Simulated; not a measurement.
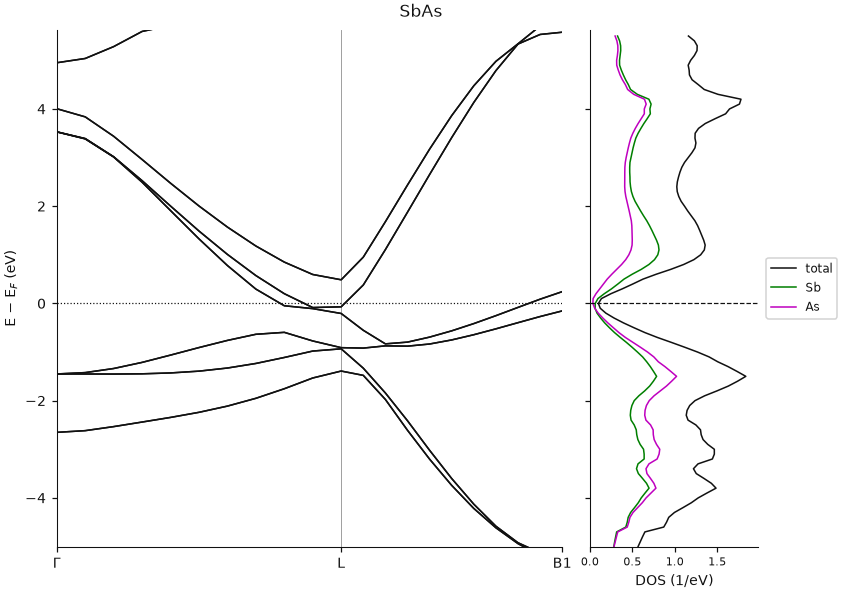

Band structure and density of states. Energies are counted from the Fermi level. The partial curves are projected on atomic shells.

System: SbAs, space group R-3m, 2 atoms in the primitive cell, volume scaled by a factor 0.96; a = 3.971 Å, c = 10.691 Å (hexagonal axes).

Method: BLYP, all-electron LAPW, inner shells corrected to Dirac's equation, non-collinear spin, random start that ends with little or no moment, no spin-orbit coupling, 6×6×6 k mesh in the self-consistent step, Fermi-Dirac smearing of 0.1 eV.

Question: Is there a gap at the Fermi level?

Answer: A metal: bands cross the Fermi level along this path.

Question: Which levels at L lie nearest to the Fermi level?

Answer: At L the nearest levels lie 0.07 eV below and 0.49 eV above the Fermi level.

Question: What carries the states at the Fermi level?

Answer: By projected weight, the states within 0.3 eV of the Fermi level are Sb (64 %) and As (36 %).

Question: What is the density of states at the Fermi level?

Answer: The density of states is about 0.12 per eV and cell at the Fermi level (mean within 0.1 eV) and changes fast nearby: within 0.3 eV it runs from 0.1 to 0.38 per eV and cell.

The density of states comes from the program's own step for it, whose mesh and broadening can differ from those of the self-consistent step. Spin-orbit coupling is left out, which matters for Sb and As. A semilocal functional can make such a compound a metal by letting its bands overlap. The k mesh is thin for a metal, so its Fermi level is uncertain by some hundredths of an eV. The cell is at 7 GPa in this functional. Most measured crystals of this composition in the Crystallography Open Database have another space group (No. 160). The k mesh is thin for a density of states, so fine features aren't converged. Bands are joined in order of energy, so crossings between the computed points show as kinks or gaps. In reduced coordinates of the cell that was run, L is (0.5, 0, 0) and B1 is (0.5, 0.236, −0.236).

Run time: the run behind this (2 atoms in its input) took 59 s on one thread of Intel Xeon 6975P-C (Granite Rapids), with a peak memory of 0.55 GiB. Launch command: `dft run input.yaml --threads 1 --pin off --max-ram 2560MiB --backend cpu --events-out ev --progress --plain --runs-dir out`. The host was shared, and the program was a development build.
